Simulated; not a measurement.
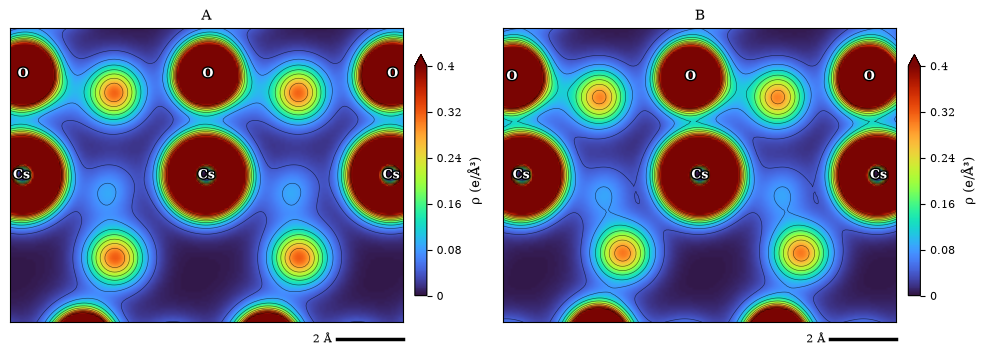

CsO. The valence electron density of two cells that differ in size and shape, on the (101) plane of each (indices in the axes of the calculation cell), at one length scale and on one colour scale; one has 27.3 and the other 28.8 Å³ an atom.

Space group Immm.

Computed with DFT r2SCAN, scalar-relativistic, plane waves, PAW.

Core electrons are frozen (PAW), and the valence fields are smoothed inside the atomic spheres.

The larger cell:

```
Cs O
1.0
    -2.21502    3.29537    3.94643
     2.21502   -3.29537    3.94643
     2.21502    3.29537   -3.94643
Cs O
2 2
Direct
  0.25000 0.25000 0.00000
  0.75000 0.75000 0.00000
  0.62000 0.00000 0.62000
  0.38000 0.00000 0.38000
```

The smaller cell: a = 5.412 Å, b = 5.412 Å, c = 5.412 Å, α = 130.43°, β = 102.82°, γ = 97.44°.

**Which is the denser cell? Describe the effect of the change.**

Panel B is the smaller cell, by 5 % in volume. From the larger cell to the smaller, the shortest Cs–O contact goes from 3.07 to 3.00 Å, and the density at its midpoint from 0.12 to 0.14 e/Å³; the pressure goes from −3.1 to −1.8 GPa; the Kohn–Sham gap goes from 2.0 eV to 2.2 eV.

Time and hardware: two timed runs behind this (r2SCAN single point; inputs of 4 atoms) needed 36 s of wall time each, on one thread of Arm Neoverse V1. Launch command: `dft run input.yaml --threads 1 --pin off --max-ram 2560MiB --backend cpu --events-out ev --progress --plain --runs-dir out`. The hosts were shared, so the times are rough. The program was a development build.
